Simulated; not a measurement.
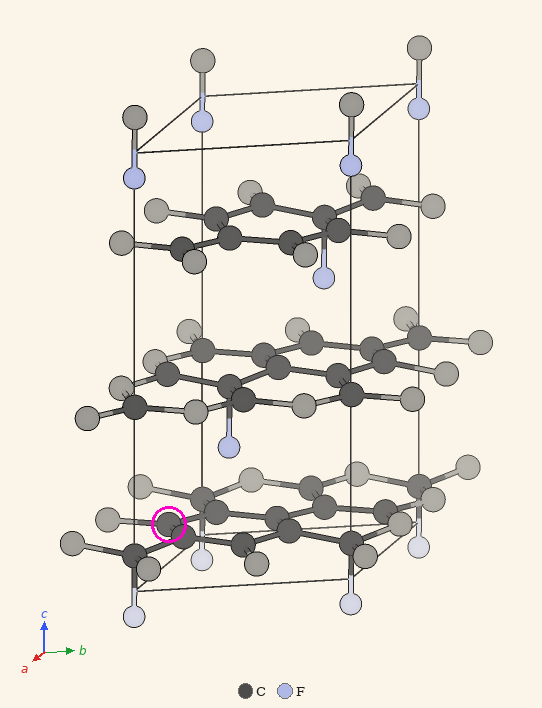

Structure drawing (ball-and-stick), viewed slightly off an axis. Thin lines show the drawn cell (a repeat of the simulation cell), with boundary atoms drawn in all their periodic places. Bonded atoms from the next cells complete the picture, in fainter colours.

Cell dimensions are a = 4.930 Å, b = 4.930 Å, c = 10.122 Å, α = 89.93°, β = 90.07°, γ = 120.00°.

The composition is C₈F.

Q: What is the coordination of F?

A: Each F has one C at about 1.4 Å.

Q: One atom is circled. What is it, and what surrounds it?

A: It is a carbon atom, bonded to three C in a trigonal planar arrangement at about 1.4 Å.

Q: How do the bonded atoms link up through the crystal?

A: The contacts within bonding distance build C8F layers parallel to (001).

Provenance: a structure listed in the Materials Project, repeated into a supercell with a point defect put in. The atoms were relaxed in a fixed cell with DFT PBE+D3(BJ), scalar-relativistic, plane waves, PAW.

Timing: the PBE+D3(BJ) relaxation behind this (9 atoms in its input) took 64 s of wall time on 4 threads of Arm Neoverse V2, with a peak memory of 0.4 GiB. The host was shared, and the program was a development build.
